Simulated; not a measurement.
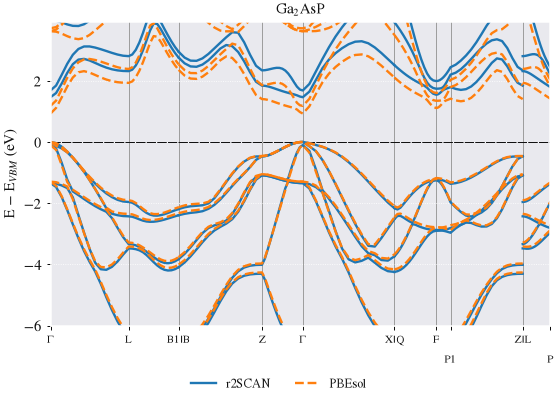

Band structures of Ga₂AsP, space group R3m (No. 160), 4 atoms in the primitive cell (a = 3.930 Å, c = 19.252 Å (hexagonal axes)), by two methods on the same cell. Each is counted from its own valence-band top.

How do the methods compare?

r2SCAN gives a gap of 1.46 eV along the path and PBEsol gives a gap of 0.93 eV along the path. Over the top 3 filled bands the two differ by 0.04 eV on average.

Settings. r2SCAN: built-in PAW, no spin polarisation, no spin-orbit coupling, 8×8×8 k mesh, 500 eV cutoff, Fermi-Dirac smearing of 0.05 eV. PBEsol: built-in PAW, no spin polarisation, no spin-orbit coupling, 8×8×8 k mesh, 420 eV cutoff, Fermi-Dirac smearing of 0.05 eV.

In reduced coordinates of the cell that was run, L is (0.5, 0, 0), B1 is (0.5, 0.188, −0.188), B is (0.812, 0.5, 0.188), Z is (0.5, 0.5, 0.5), X is (0.344, 0, −0.344), Q is (0.656, 0.344, 0), F is (0.5, 0.5, 0), P1 is (0.656, 0.656, 0.188) and P is (0.812, 0.344, 0.344). Spin-orbit coupling is left out, which matters for As. The PAW data sets were made with another functional. LDA, GGA and most meta-GGA functionals understate gaps. The cell comes from a database of computed structures, and whether it is the stable form of this composition wasn't checked.

Wall times with 4 atoms in the input: PBEsol band structure, 28 s; r2SCAN band structure, 37 s. They ran on one thread of Intel Xeon at 2.3 GHz. Launch command: `dft run input.yaml --threads 1 --pin off --max-ram 3584MiB --backend cpu --events-out ev --progress --plain --runs-dir out`. This isn't a like-for-like benchmark. The hosts were shared, and the program was a development build.
